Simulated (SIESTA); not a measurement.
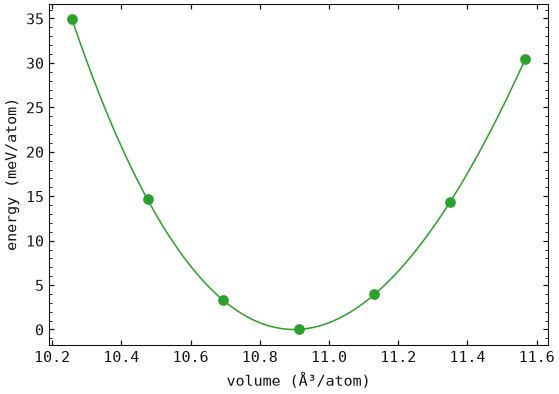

The plot gives the computed energy against volume.

Method: DFT in numerical atomic orbitals with pseudopotentials, no spin polarisation; energies at scaled volumes of the given cell, shape and fractions fixed, counted from the fit's minimum, third-order Birch-Murnaghan fit (SIESTA 5.4.2). Level: PBEsol with D3(BJ).

**For which of these solids was it computed?**
A. HfO₂, P4_2/nmc (No. 137)
B. BAs, F-43m (No. 216)
C. ZrC, Fm-3m (No. 225)

A, HfO₂: energy from 0.00 meV/atom to 34.89 meV/atom, V0 10.9 Å³/atom, B0 265 GPa. The others give: BAs, energy from −0.03 meV/atom to 24.75 meV/atom, V0 13.66 Å³/atom, B0 133 GPa; ZrC, energy from 1 meV/atom to 107 meV/atom, V0 12.57 Å³/atom, B0 248 GPa.

For HfO₂, limits of the calculation: mulliken charges of long orbitals; short basis over semicore shells; the atomic fractions, and in a volume scan the shape, are frozen while scaling, which makes layered, chain and framework solids too stiff.

For ZrC, limits of the calculation: mulliken charges of long orbitals.

Cost: 3 timed runs behind this (PBEsol+D3(BJ) equation of state; inputs of 2 to 6 atoms) needed 4.9 to 16 min of wall time each, on one thread of Arm Neoverse V1 or Intel Xeon Platinum 8375C (Ice Lake). The hosts were shared with other jobs.
